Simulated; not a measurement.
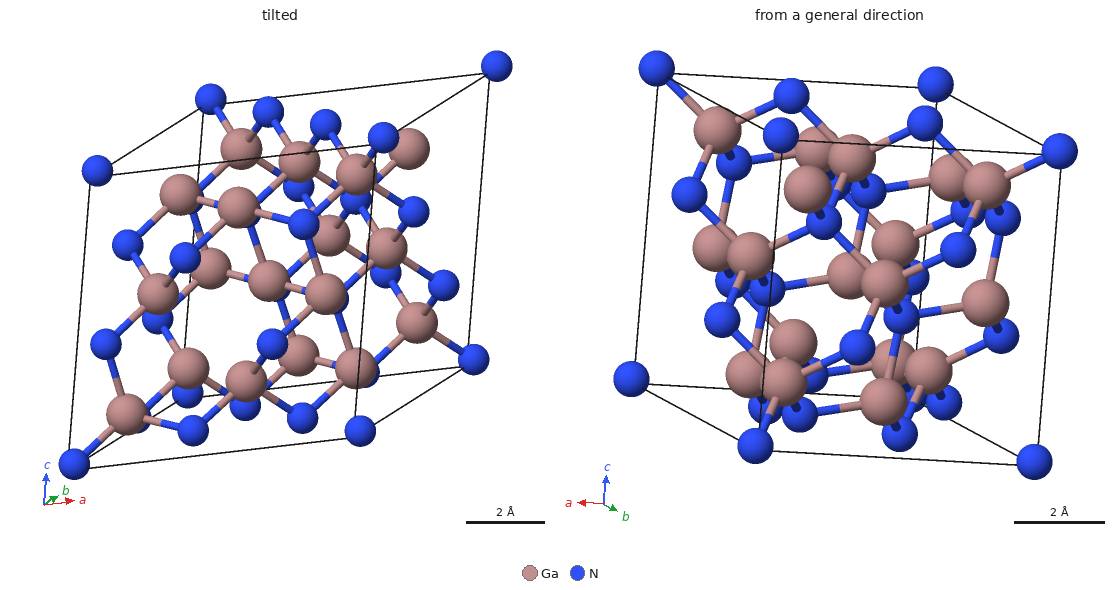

Shown here is a ball-and-stick view of the crystal, taken slightly off an axis and from a general direction. The supercell is drawn as a box. The host is GaN, in a cell of 36 sites, and the cell carries a charge of +1.

Name the defect and give its surroundings.

Answer. A nitrogen vacancy. Around the empty site lie four Ga at about 2.0 Å.

Setup: unnamed code, DFT PBEsol, scalar-relativistic, plane waves, PAW; wavefunction cutoff 420 eV, a 2×2×2 k-point mesh, Gaussian smearing of 0.02 eV, collinear spins.

Is the defect magnetic?

Answer. No net moment.

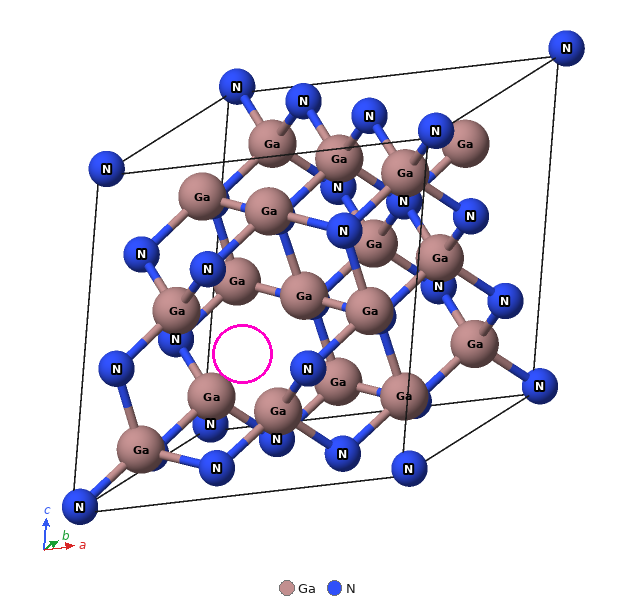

The same cell with a ring at the defect's site.

The atoms were relaxed in the host's cell with DFT PBEsol, scalar-relativistic, plane waves, PAW.

A run of the PBEsol relaxation behind this (35 atoms in its input) took 2.1 min (wall time) on 8 threads of Arm Neoverse V1, with a peak memory of 2.9 GiB. The machine was shared, so the time is rough. The program was a development build.
